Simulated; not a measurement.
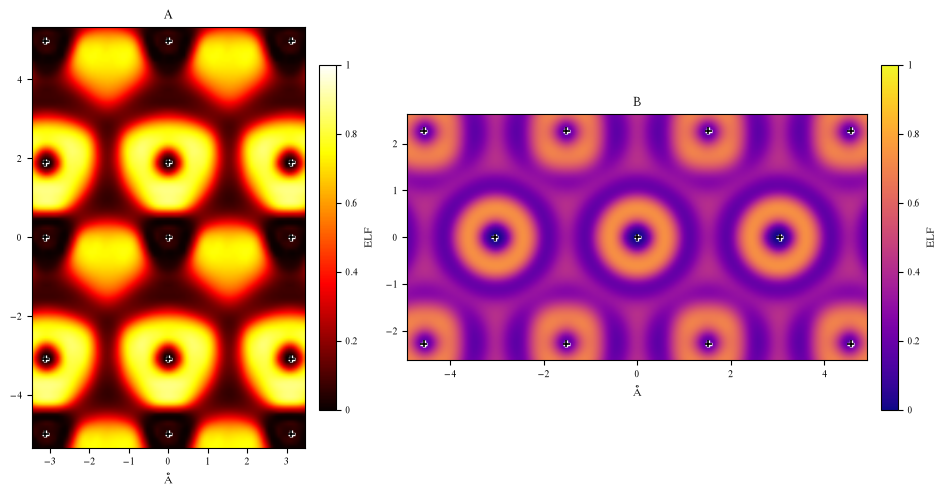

The electron localisation function of 2 systems, each on a plane through atoms (crosses mark nuclei in the plane).

These are results of an electronic-structure code, DFT PBEsol, scalar-relativistic, plane waves, PAW, not measurements.

System 1: AlN, the (100) plane of the conventional cell. Space group P6₃mc.

System 2: TaRu, the (11̄0) plane of the conventional cell. Space group P4/mmm; computed pressure about −5 GPa in this cell; computed without spin polarisation.

Q: Match each panel to its system.

A: Panel A is system 1, AlN: the plane holds Al and N. Al–N (1.90 Å): the ELF peaks at about 0.90 in the valence shell of N, 0.7 Å from its nucleus, and is about 0.85 at the midpoint. Panel B is system 2, TaRu: the plane holds Ta and Ru. Ta–Ru (2.74 Å): the ELF is about 0.30 at the midpoint.

Time and hardware: of two timed runs behind this (PBEsol single point), the shorter took 5 s of wall time and the longer 16 s, on one thread of Arm Neoverse V2 or Intel Xeon 6975P-C (Granite Rapids). Shared hosts; development build.
